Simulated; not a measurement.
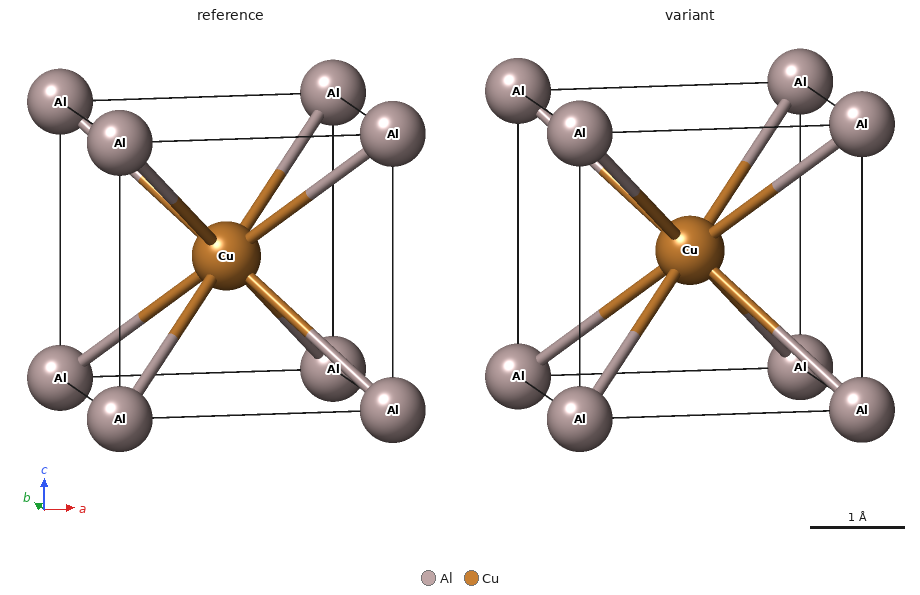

Left: a symmetric starting cell of AlCu. Right: the same structure after one change, at the same scale. Style: ball-and-stick. Shown: the cell of the calculation, slightly off an axis.

The calculation used an electronic-structure code, DFT PBEsol, scalar-relativistic, plane waves, PAW. (plane-wave cutoff 420 eV; k-point mesh 14 × 14 × 14; occupations gaussian; smearing width 0.1 eV; no spin polarisation)

**What distinguishes the right structure from the left one?**

All lengths are scaled by +3.4 % (volume +10.5 %), the atoms keeping their fractional coordinates. No relaxation follows. The starting cell wasn't computed here and needn't be at equilibrium, so the pressure needn't be due to the change alone.

**What does the change do?**

The pressure is −13.0 GPa (not all of it need come from the change, since the unchanged cell can be under pressure at this level too). All forces vanish by symmetry. Near-neighbour distances before and after: Al–Cu 2.596 → 2.684 Å. The space group stays Pm-3m (No. 221).

The PBEsol single point behind this (2 atoms in its input) took 6.6 s on one thread (processor not recorded). The command was `dft run input.yaml --threads 1 --pin off --max-ram 1331MiB --backend cpu --events-out ev --progress --plain --runs-dir out`. The program was a development build.
